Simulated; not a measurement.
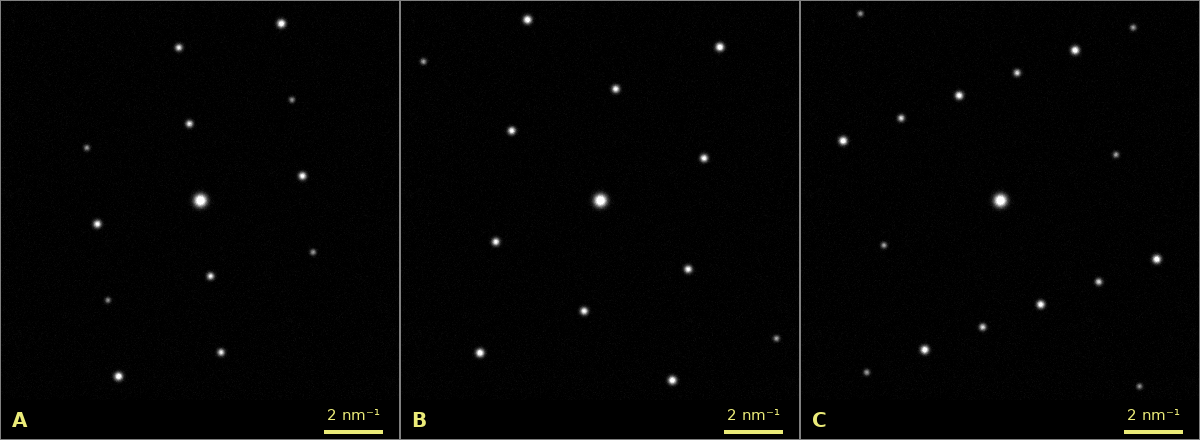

Kinematic zone-axis patterns, calculated for 120 keV electrons with B = 0.5 Å².

All three come from Ti₂O₃, space group R-3c (No. 167), a = 5.094 Å, c = 13.766 Å (hexagonal axes). Structure: coordinates from a relaxation with the program, DFT r2SCAN, scalar-relativistic, plane waves, PAW.

> Assign the zone axes [001], [100], [210] to A, B and C.

A is [100]: oblique net of 0 1 2 at d = 3.71 Å and 0 1 -4 at d = 2.71 Å, at 84.7°. B is [001]: hexagonal net of 2 -1 0 at d = 2.55 Å and 1 1 0 at d = 2.55 Å, at 60.0°. C is [210]: rectangular net of 0 0 3 (itself extinct) at d = 4.59 Å and 1 -2 0 at d = 2.55 Å, at 90.0°.

Cost: the r2SCAN cell relaxation behind this (10 atoms in its input) took 1.7 min of wall time on 4 threads of Intel Xeon 6975P-C (Granite Rapids), with a peak memory of 1.4 GiB. The host was shared, and the program was a development build.
